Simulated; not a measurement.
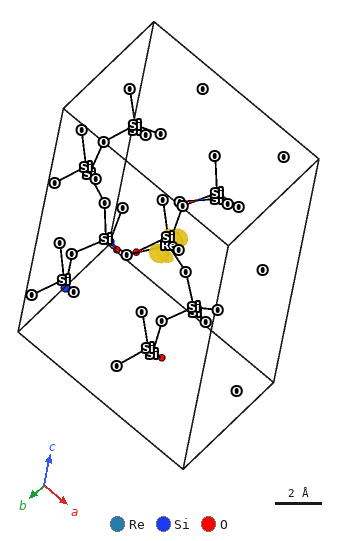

Figure. Re on a silicon site in SiO2 (48-site supercell, relaxed). Spin density (up less down): yellow surfaces at +0.2, none at −0.2 e/Å³, in the supercell (defect at the centre) seen at an oblique angle.

Host space group I-42d; k mesh 2×2×2, Gaussian smearing of 0.05 eV; spin-polarised. The whole host distorts in the relaxation (its database cell isn't a minimum at this level), so more than the defect changes. The Re atom has relaxed 0.4 Å away from where it was put; distances are from its end position. Periodic copies of the defect are only 9.5 Å apart, so its states may overlap. The defect started at one place with small seeded moments; other sites and spin states weren't tried.

The calculation used DFT PBE, scalar-relativistic, plane waves, PAW.

In a PAW calculation such maps are meaningful between the atoms, not at the nuclei.

> What does the spin density show?

The supercell carries 1.0 μB. The unpaired spin is localised: over 95 % of it stands above the even share that like atoms far from the site hold, and over 95 % lies on the five atoms within 2.0 Å of the site, out of 48. The largest shares are on the Re atom at the site (65 %), two O atoms 1.9 Å from the site (20 % together) and two O atoms 1.9 Å from the site (10 % together). Shares are sums over atomic cells sized by the Bader volumes, so neighbours' cells catch the tails of the central atom's orbitals, and their own moments can be near zero or opposite.

Timing: 3 timed runs behind this (inputs of 48 atoms) needed 9.6 s to 14 min of wall time each, on 4 threads of Arm Neoverse V1. Launch command: `dft run input.yaml --threads 4 --pin off --max-ram 10240MiB --backend cpu --events-out ev --progress --plain --runs-dir out`. The machines were shared, so the times are rough. The program was a development build.
